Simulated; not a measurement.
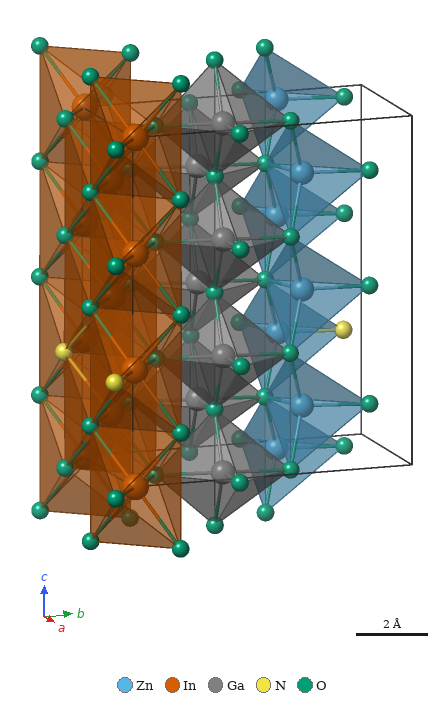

*The structure (polyhedral view of the cell of the calculation, seen slightly off an axis; polyhedra are completed across the faces of the cell).*

**Run report: Zn6In6Ga6NO23 (charge −1), single-point calculation (part 1 of 2)**

Zn6In6Ga6NO23 (defect cell, 42 atoms in the cell, total charge −1), computed with DFT PBE, scalar-relativistic, plane waves, PAW, spin-polarised.

The structure derives from a Materials Project entry.

**What the program printed**
```
Engine: dft, aarch64-unknown-linux-gnu
Pseudopotentials: kind: paw
Pseudopotential: Zn, paw, valence charge 12, recommended cutoff 420 eV (normal), Zn.paw
Pseudopotential: In, paw, valence charge 13, recommended cutoff 420 eV (normal), In.paw
Pseudopotential: Ga, paw, valence charge 13, recommended cutoff 420 eV (normal), Ga.paw
Pseudopotential: N, paw, valence charge 5, recommended cutoff 420 eV (normal), N.paw
Pseudopotential: O, paw, valence charge 6, recommended cutoff 420 eV (normal), O.paw
Functional definition: PBE
  parameter kappa = 0.804
  parameter beta = 0.06672455060314922
  exchange = pbe_x(kappa = kappa, mu = beta*pi^2/3)
  correlation = pbe_c(beta = beta)
Crystal: 42 atoms, lattice volume = 511.349 Å³
Basis set: ecut = 420 eV, 9999 PW (Γ), exchange–correlation on 80×120×144 points (8 copies of the dense FFT grid, shifted against one another)
Bands: 229, of which v1, the nominal top of the filled ones, is band 186 counted from 1 (185 counted from 0)
Symmetry: 1 space group operations
Space group: P1 (ITA 1), of the structure as read, at distance tolerance 8.0e-5 Å
Magnetic group: BNS 1.1 (UNI 1), of the structure as read, at distance tolerance 8.0e-5 Å
k-points: 4
Non-local potential: Zn, projectors of the file, l = 0: 2, l = 1: 2, l = 2: 3, l = 3: 1
Non-local potential: In, projectors of the file, l = 0: 2, l = 1: 2, l = 2: 2, l = 3: 2
Non-local potential: Ga, projectors of the file, l = 0: 2, l = 1: 2, l = 2: 3, l = 3: 1
Non-local potential: N, projectors of the file, l = 0: 2, l = 1: 2, l = 2: 1
Non-local potential: O, projectors of the file, l = 0: 2, l = 1: 2, l = 2: 1
PAW form: soft (Blöchl's): semilocal exchange-correlation on the pseudo side does not see the compensation charge
PAW one-centre angular grid: Zn, 590 points (default); XC on 64 Gauss nodes
PAW one-centre angular grid: In, 590 points (default); XC on 64 Gauss nodes
PAW one-centre angular grid: Ga, 590 points (default); XC on 64 Gauss nodes
PAW one-centre angular grid: N, 110 points (default); XC on 64 Gauss nodes
PAW one-centre angular grid: O, 110 points (default); XC on 64 Gauss nodes
Initial density: superposition of atomic densities (chi_scale 0.1, normalization cell, long waves kept (reshape's long-wave potential 0.78 eV rms))
Starting moments: Σ|m| = 1.28 μB on 6 of 42 sites
Initial wavefunctions: pseudopotential atomic-orbital guess
Functional: x = pbe(κ = 0.804, μ = 0.2195149727645171), c = pbe(β = 0.06672455060314922)
SCF iter   1: F=—  HF=-89644.680724 eV  |F-HF|=—  |Δ(HF+E_count)|=         —  Δρ=5.05e-2 (↑4.34e-2 ↓5.05e-2)  dr2=4.91e1  dr2_m=2.32e-1  M=0.000 μB ∫|m|=0.156 μB  β_m=0.30  ethr=3.10e-3  ⟨swp⟩=6.0  Hψ=6686  notcnv=0  defer=4
preconditioner: auto → Resta (q_TF=auto, 2.587 Å⁻¹)  ε∞=4.9  [insulator: Δε(μ)=0.998 eV  Ē_g=16.077 eV  σ=0.050 eV  W_gap=1.00  n_scr=154 (ndim 8)  ℏωp=31.7 eV  f_vac=0.002  D(μ)=0.00/eV (n_scr^D=0)  ε∞_Penn≈4.9]
spin=Collinear: Resta preconditioning applied to the charge; magnetization (m = ρ↑ − ρ↓) channel mixes plain (no charge-response kernel on spin).
SCF iter   2: F=—  HF=-89636.419757 eV  |F-HF|=—  |Δ(HF+E_count)|=    8.26e0  Δρ=2.95e-2 (↑2.58e-2 ↓2.95e-2)  dr2=1.77e1  dr2_m=1.13e-1  M=0.000 μB ∫|m|=0.135 μB  β_m=0.30  ethr=3.10e-3  ⟨swp⟩=2.0  Hψ=3468  notcnv=0  defer=292
SCF iter   3: F=—  HF=-89632.546043 eV  |F-HF|=—  |Δ(HF+E_count)|=    3.87e0  Δρ=1.35e-2 (↑1.35e-2 ↓1.25e-2)  dr2=2.89e0  dr2_m=5.68e-2  M=0.000 μB ∫|m|=0.123 μB  β_m=0.30  ethr=3.10e-3  ⟨swp⟩=2.1  Hψ=3039  notcnv=0  defer=300
SCF iter   4: F=—  HF=-89631.845789 eV  |F-HF|=—  |Δ(HF+E_count)|=   7.00e-1  Δρ=6.06e-3 (↑4.38e-3 ↓6.06e-3)  dr2=6.35e-1  dr2_m=2.92e-2  M=0.000 μB ∫|m|=0.095 μB  β_m=0.30  ethr=7.76e-4  ⟨swp⟩=2.0  Hψ=3264  notcnv=0  defer=302
SCF iter   5: F=—  HF=-89631.767100 eV  |F-HF|=—  |Δ(HF+E_count)|=   7.87e-2  Δρ=4.10e-3 (↑4.10e-3 ↓3.16e-3)  dr2=1.35e-1  dr2_m=1.50e-2  M=0.007 μB ∫|m|=0.079 μB  β_m=0.30  ethr=1.71e-4  ⟨swp⟩=2.5  Hψ=2494  notcnv=0  defer=302
SCF iter   6: F=—  HF=-89631.822222 eV  |F-HF|=—  |Δ(HF+E_count)|=   5.51e-2  Δρ=2.42e-3 (↑1.55e-3 ↓2.42e-3)  dr2=6.27e-2  dr2_m=8.41e-3  M=0.000 μB ∫|m|=0.063 μB  β_m=0.30  ethr=3.62e-5  ⟨swp⟩=2.0  Hψ=3238  notcnv=0  defer=302
SCF iter   7: F=—  HF=-89631.828278 eV  |F-HF|=—  |Δ(HF+E_count)|=   6.06e-3  Δρ=1.33e-3 (↑1.33e-3 ↓9.27e-4)  dr2=1.02e-2  dr2_m=4.13e-3  M=0.014 μB ∫|m|=0.054 μB  β_m=0.30  ethr=1.69e-5  ⟨swp⟩=2.0  Hψ=2550  notcnv=0  defer=302
Mixer restart at iter 7: flushing history
spin-set hold released at iteration 7 (site moments contracting): the magnetisation degrees of freedom join the quasi-Newton model from the next iteration; the mixer history was flushed
SCF iter   8: F=—  HF=-89631.828925 eV  |F-HF|=—  |Δ(HF+E_count)|=   6.46e-4  Δρ=8.54e-4 (↑8.35e-4 ↓8.54e-4)  dr2=2.10e-3  dr2_m=2.58e-3  M=0.004 μB ∫|m|=0.043 μB  β_m=0.51  ethr=2.74e-6  ⟨swp⟩=1.5  Hψ=2524  notcnv=0  defer=302
SCF iter   9: F=—  HF=-89631.831540 eV  |F-HF|=—  |Δ(HF+E_count)|=   2.62e-3  Δρ=4.90e-4 (↑4.90e-4 ↓2.87e-4)  dr2=1.12e-3  dr2_m=5.34e-4  M=0.002 μB ∫|m|=0.024 μB  β_m=0.60  ethr=5.64e-7  ⟨swp⟩=2.0  Hψ=2482  notcnv=0  defer=302
SCF iter  10: F=—  HF=-89631.832609 eV  |F-HF|=—  |Δ(HF+E_count)|=   1.07e-3  Δρ=1.23e-4 (↑1.06e-4 ↓1.23e-4)  dr2=1.19e-4  dr2_m=3.46e-5  M=0.000 μB ∫|m|=0.008 μB  β_m=0.73  ethr=3.01e-7  ⟨swp⟩=2.0  Hψ=2479  notcnv=0  defer=302
SCF iter  11: F=—  HF=-89631.832721 eV  |F-HF|=—  |Δ(HF+E_count)|=   1.12e-4  Δρ=7.33e-5 (↑7.33e-5 ↓5.98e-5)  dr2=6.57e-5  dr2_m=6.00e-6  M=0.000 μB ∫|m|=0.003 μB  β_m=0.72  ethr=3.20e-8  ⟨swp⟩=2.0  Hψ=3017  notcnv=0  defer=302
SCF iter  12: F=—  HF=-89631.833141 eV  |F-HF|=—  |Δ(HF+E_count)|=   4.20e-4  Δρ=2.11e-5 (↑1.33e-5 ↓2.11e-5)  dr2=6.33e-6  dr2_m=4.24e-7  M=0.000 μB ∫|m|=0.001 μB  β_m=0.86  ethr=1.76e-8  ⟨swp⟩=2.0  Hψ=2966  notcnv=0  defer=302
SCF iter  13: F=—  HF=-89631.833146 eV  |F-HF|=—  |Δ(HF+E_count)|=   5.02e-6  Δρ=1.12e-5 (↑1.09e-5 ↓1.12e-5)  dr2=1.76e-6  dr2_m=1.06e-8  M=0.000 μB ∫|m|=0.000 μB  β_m=0.89  ethr=1.70e-9  ⟨swp⟩=2.0  Hψ=2992  notcnv=0  defer=302
SCF iter  14: F=—  HF=-89631.833147 eV  |F-HF|=—  |Δ(HF+E_count)|=   4.85e-7  Δρ=7.40e-6 (↑7.40e-6 ↓7.37e-6)  dr2=7.85e-7  dr2_m=3.06e-9  M=-0.000 μB ∫|m|=0.000 μB  β_m=0.72  ethr=4.73e-10  ⟨swp⟩=2.0  Hψ=3020  notcnv=0  defer=302
SCF iter  15: F=—  HF=-89631.833146 eV  |F-HF|=—  |Δ(HF+E_count)|=   2.85e-7  Δρ=1.72e-6 (↑1.56e-6 ↓1.72e-6)  dr2=3.64e-8  dr2_m=3.22e-9  M=-0.000 μB ∫|m|=0.000 μB  β_m=0.78  ethr=2.69e-11  ⟨swp⟩=11.2  Hψ=11076  notcnv=0
SCF iter  16: F=—  HF=-89631.833146 eV  |F-HF|=—  |Δ(HF+E_count)|=   1.20e-8  Δρ=1.04e-6 (↑9.95e-7 ↓1.04e-6)  dr2=1.13e-8  dr2_m=1.17e-9  M=-0.000 μB ∫|m|=0.000 μB  β_m=0.79  ethr=9.79e-12  ⟨swp⟩=3.0  Hψ=4800  notcnv=0
SCF iter  17: F=-89631.833146 eV  HF=-89631.833146 eV  |F-HF|=5.09e-10  |Δ(HF+E_count)|=   2.91e-9  Δρ=3.79e-7 (↑2.93e-7 ↓3.79e-7)  dr2=1.24e-9  dr2_m=2.39e-10  M=-0.000 μB ∫|m|=0.000 μB  ethr=3.04e-12  ⟨swp⟩=3.0  Hψ=4125  notcnv=0
SCF 1 converged in 17 iterations: F = -89631.833146 eV  dr2 = 1.24e-9
  greatest PAW one-centre occupation: 0.998 electrons in one spin orbital (limit 2), on the Ga atom at site 16 (counted from 0), in its partial waves of l = 2
```

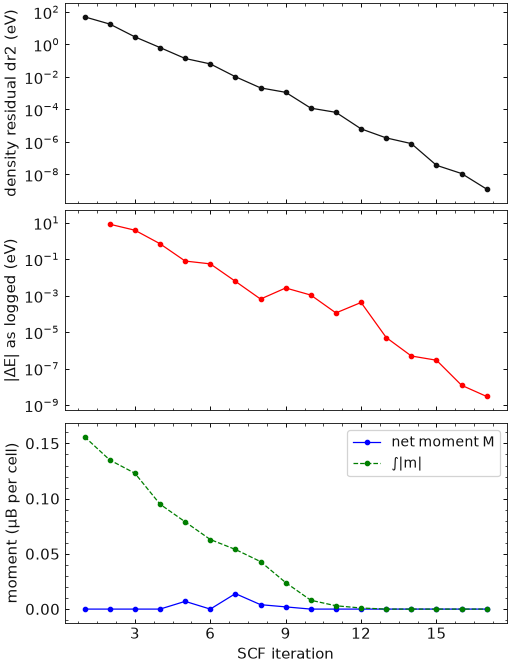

*Convergence of the self-consistent field: density residual dr2, size of the energy change and magnetic moment against the SCF iteration.*

The residual falls at every step. The net moment stays at 0.0 μB per cell, and ∫|m| falls to zero.

```
WARN: the starting moments were not kept: the SCF closed with an absolute magnetisation of 2.0e-5 μB, where they sum to 1.28 μB in size (6 sites). That is at most 0.1 of that sum. Measured as dr2_m measures the in/out step, that magnetisation stands 1.0e-10 eV from none, at or under the dr2_threshold of 1.0e-7 eV: it is no larger than a step whose dr2_m would equal this threshold. The system may hold no moment; this SCF shows only that its start led to no more than that. To try another start: raise the starting moments (crystal.atoms[].spin, magnetization.per_species, magnetization.initial_magnetization, or on a non-collinear deck that types none of these the spinor_matrix: blocks that start its atoms; where the total moment is fixed, keep their sum and leave initial_magnetization as it is; typed ones take the place of any that the run laid by itself, positive ones on a crystal's lanthanoids without a Hubbard term where scf.initial_density.shell_occupations: [] is typed) or, if the notice of its spin-set hold's release reads "site moments contracting" or "site moments show no strong build", lengthen the hold (scf.mixing.spin_hold: { on: { confirm: 4 } }). Each may lead to a state that holds a moment. A second SCF, from the converged charge density, with the starting moments and any scf.initial_density.shell_occupations laid on it anew, would have followed, and was not run: the deck does not ask for one (magnetization.retry_lost_moments is false, the default). To let it run, set magnetization.retry_lost_moments: true and run the deck again, where that key's refused combinations let it; where memory then withholds it, that run's warning says so.
SCF converged after 17 iterations
Magnetization: -0.0000 μB (186.0000 up, 186.0000 down)
Absolute magnetization: 0.0000 μB (∫|ρ↑−ρ↓|, with the PAW one-centre terms)
Spin contamination: 0.0000 ħ² per cell (⟨S²⟩ above its minimum at these occupations)
Per-site moments (μB) at R_I (Å): [(-3.466922408477882e-8, 0.8024164750926718), (-8.97119712205715e-9, 0.8229324084934677), (-7.425786545637987e-9, 0.8246622604425062), (-8.929533315139488e-9, 0.8229751057797076), (-6.22715373090911e-9, 0.8240265605656069), (-2.943655174571671e-10, 0.8244185730271165), (2.0136536112266772e-7, 0.9036379793362972), (2.2793701329022303e-7, 0.9116575122181624), (-4.2066423661334094e-9, 0.9122984790321711), (2.286559691970523e-7, 0.9077878440473751), (-1.1054089586103842e-8, 0.9086165170464865), (-4.063589231787642e-9, 0.9134175441266387), (5.010793464988792e-9, 0.7990437331334642), (4.116315451971211e-9, 0.7979213437493898), (-1.8061157153917587e-9, 0.8023899892328237), (2.4182203207209774e-9, 0.7978468216887346), (-1.5628517053532265e-9, 0.7975235879915998), (-1.531088949246226e-9, 0.7967938813105014), (-7.972880541324872e-6, 0.8024164750926718), (4.956505769166918e-7, 0.8229324084934677), (-1.8359888919964534e-7, 0.8246622604425062), (5.266018681259e-7, 0.8229751057797076), (3.547343032067192e-7, 0.8240265605656069), (2.124682194547139e-8, 0.8244185730271165), (3.422923648667494e-7, 0.8140504809001512), (3.962933615528676e-7, 0.8115486127752918), (4.80971051410686e-7, 0.8121430089990961), (1.1134571856027162e-8, 0.8191534384883852), (1.862053752321671e-8, 0.821141339572699), (-8.493432744723832e-9, 0.820327541611071), (2.331305509857369e-8, 0.7979213437493898), (1.0511935278839164e-8, 0.7967938813105014), (3.081522069500714e-9, 0.7985511834711849), (1.2753375775483454e-8, 0.7975235879915998), (1.345233458168635e-9, 0.7978468216887346), (-8.644906136931668e-9, 0.7994957808234764), (9.744732951355282e-8, 0.8171804161324223), (9.910962491228558e-8, 0.8209623921066037), (1.2002432250753298e-7, 0.8132931067200126), (2.0514549144777664e-8, 0.8260014163231105), (2.9475138456786047e-8, 0.8228960602720891), (2.155505905694318e-8, 0.8232346623593366)]
Free energy (F): -89631.833146 eV
Harris-Foulkes:  -89631.833146 eV  (|F-HF|=5.09e-10)
Internal energy: -89631.832865 eV  (E = F + TS)
E sigma→0 (E₀):  -89631.833006 eV
Entropy (-TS):   -0.000281 eV (-0.007 meV/atom)
Fermi energy:    8.910859 eV
--- Per-component energies (eV) ---
  E_band       = -46.091454
  E_kinetic    = 7113.958353
  E_local      = -35547.857968  (includes V_loc(G=0)·N_el)
  E_nonlocal   = 9696.931656
  E_hartree    = 14935.350194
  E_xc         = -4265.301402
  E_vxc        = -3475.386534  (∫ρ·V_xc dr)
  E_paw        = -51712.734353  (= ΣΔE_a)
  E_vpaw       = -7704.490461  (= ΣTr[D̂ρ^β])
  E_aug_tail   = 0.052835  (compensation charges beyond the density's cutoff)
  E_ewald      = -29852.232181
  E_smearing   = -0.000281  (= −TS)
  E_closure    = -0.000000  (closes the sum)
  E_deformation_potential = -15.828416  (in the stress; not in F)
  Σ components = -89631.833146   (vs F -89631.833146, Δ=0.00e0)
--- Forces (eV/Å), atoms counted from 1 ---
  atom   1  Zn     0.02532445    -0.04036343     0.67897084
  atom   2  Zn     0.14084905    -0.04854801     0.24717325
  atom   3  Zn    -0.20752421     0.05552072     0.23216598
  atom   4  Zn    -0.13637997    -0.10302329     0.25526162
  atom   5  Zn     0.15802036     0.04374461     0.22752557
  atom   6  Zn    -0.01534457    -0.00126911     0.07260018
  atom   7  In    -0.09251997     0.83272856    -0.55685525
  atom   8  In     0.93999204    -0.70748575    -0.81831729
  atom   9  In    -0.42278555     0.14829985    -0.16877094
  atom  10  In    -1.06099846    -0.63775597    -1.05141993
  atom  11  In     0.41904709     0.17833688    -0.11419632
  atom  12  In    -0.02977259    -0.18599059    -0.24735023
  atom  13  Ga     0.06358815    -0.04306270    -0.25920699
  atom  14  Ga    -0.07599622    -0.01718812    -0.08026181
  atom  15  Ga     0.00089522     0.07546625    -0.19598233
  atom  16  Ga     0.00701044    -0.08972889    -0.05411117
  atom  17  Ga    -0.11271137     0.02113734    -0.12554808
  atom  18  Ga     0.10820449     0.02924669    -0.12796110
  atom  19  N      0.18231479     0.35665786     0.74172503
  atom  20  O     -0.36841297     0.01475967    -0.11019420
  atom  21  O      0.58583614    -0.07048471    -0.02090333
  atom  22  O      0.40030036     0.23278180    -0.08652834
  atom  23  O     -0.52117926    -0.05023770    -0.04233110
  atom  24  O      0.01652986     0.00382425    -0.07514800
  atom  25  O     -0.37081709    -0.22102281     0.72220003
  atom  26  O      0.31148950    -0.23265407     0.60114685
  atom  27  O     -0.03843473     0.27990870     0.51887526
  atom  28  O     -0.00193949    -0.02686773     0.20496750
  atom  29  O      0.21353926     0.06895230     0.22766195
  atom  30  O     -0.18202095     0.04416311     0.20955559
  atom  31  O     -0.00193168    -0.00114426     0.06828436
  atom  32  O     -0.11686719     0.09477728     0.08282043
  atom  33  O      0.19232966    -0.08458393     0.04383843
  atom  34  O      0.09953508     0.10899986     0.05130256
  atom  35  O     -0.20762966    -0.10417955     0.09236848
  atom  36  O      0.00812556    -0.03825009     0.04651548
  atom  37  O     -0.22014231     0.10382525    -0.26973721
  atom  38  O      0.27911885     0.12939897    -0.39094508
  atom  39  O     -0.01511317    -0.16347368    -0.24803175
  atom  40  O      0.01988294     0.07374800    -0.09290880
  atom  41  O      0.12504272    -0.00970961    -0.10472164
  atom  42  O     -0.09845437    -0.01925354    -0.08352360
  max |Σ_I F_I| component: 4.87e-6 eV/Å
--- Band table (eV; the first three rows and the last of 8) ---
  k-point 0 ↑: bands = ["-10.7748", "-10.3566", "-10.3450", "-10.1257", "-9.9799", "-9.9292", "-9.7573", "-9.5303", "-9.5071", "-9.3499", "-9.2955", "-9.2508", "-9.1998", "-9.1792", "-9.1357", "-9.1293", "-9.0179", "-8.9061", "-8.9004", "-8.8820", "-8.8098", "-8.8029", "-8.6704", "-5.8128", "-5.8039", "-5.6798", "-5.6623", "-5.5746", "-5.5685", "-5.5655", "-5.5472", "-5.5435", "-5.5194", "-5.5136", "-5.5023", "-5.4907", "-5.4899", "-5.4596", "-5.4550", "-5.3548",
      "-5.3322", "-5.3106", "-5.3030", "-5.2852", "-5.2730", "-5.2627", "-5.2459", "-5.1440", "-5.0800", "-5.0212", "-4.9752", "-4.9519", "-4.9196", "-4.8676", "-4.8592", "-4.8271", "-4.8166", "-4.7516", "-4.7252", "-4.7095", "-4.6850", "-4.6806", "-4.6596", "-4.6353", "-4.6284", "-4.5586", "-4.5020", "-4.3269", "-4.2808", "-4.2524", "-4.2160", "-4.2072", "-4.1537", "-4.1317", "-4.1200", "-4.0937", "-4.0880", "-4.0479", "-3.9793", "-3.9322",
      "-3.8535", "-3.8065", "-3.6367", "-2.2255", "0.9634", "1.3046", "1.3427", "1.9183", "1.9292", "2.2962", "2.2988", "2.5385", "2.6434", "2.7006", "2.7341", "2.7495", "2.7975", "2.8635", "2.8766", "2.9208", "2.9545", "3.0228", "3.0890", "3.1046", "3.1175", "3.1317", "3.2216", "3.2254", "3.3089", "3.3119", "3.3926", "3.4338", "3.5133", "3.5394", "3.5973", "3.6145", "3.6193", "3.6592", "3.6899", "3.7153",
      "3.7219", "3.7390", "3.7741", "3.8228", "3.8259", "3.8780", "4.0100", "4.0346", "4.0626", "4.1405", "4.1726", "4.2391", "4.2790", "4.3551", "4.3628", "4.4814", "4.4986", "4.5658", "4.6824", "4.9268", "5.0444", "5.1309", "5.1751", "5.2789", "5.2849", "5.3594", "5.3730", "5.4347", "5.4832", "5.5382", "5.5475", "5.5982", "5.7085", "5.7772", "6.1866", "6.1890", "6.2817", "6.3153", "6.3388", "6.4231",
      "6.4504", "6.5097", "6.5666", "6.5846", "6.6127", "6.6240", "6.7163", "6.8057", "6.8847", "6.9764", "7.0088", "7.0245", "7.1495", "7.1637", "7.1922", "7.2003", "7.2678", "7.3607", "7.4036", "7.4054", "7.4688", "7.6675", "7.6884", "8.5166", "8.6396", "8.7169", "9.0101", "12.0044", "12.1403", "12.1802", "12.6555", "13.0562", "13.1387", "13.2646", "13.4422", "13.6860", "13.8744", "14.0481", "14.2526", "14.3005",
      "14.3808", "15.0037", "15.0555", "15.1011", "15.5365", "15.5812", "15.7549", "15.7740", "15.8017", "15.9719", "16.1947", "16.2243", "16.2449", "16.3280", "16.3884", "16.6528", "16.7106", "16.8004", "16.9819", "17.1824", "17.5040", "17.5397", "17.7422", "17.7479", "17.8940", "17.9171", "17.9684", "17.9853", "18.0138"]
```

Time and hardware: the run behind this (42 atoms in its input) needed 4.1 min of wall time on 4 threads of Arm Neoverse N1, with a peak memory of 2.5 GiB. The command was `dft run input.yaml --threads 4 --pin off --max-ram 10240MiB --backend cpu --events-out ev --progress --plain --runs-dir out`. The host was shared with other jobs. The program was a development build.
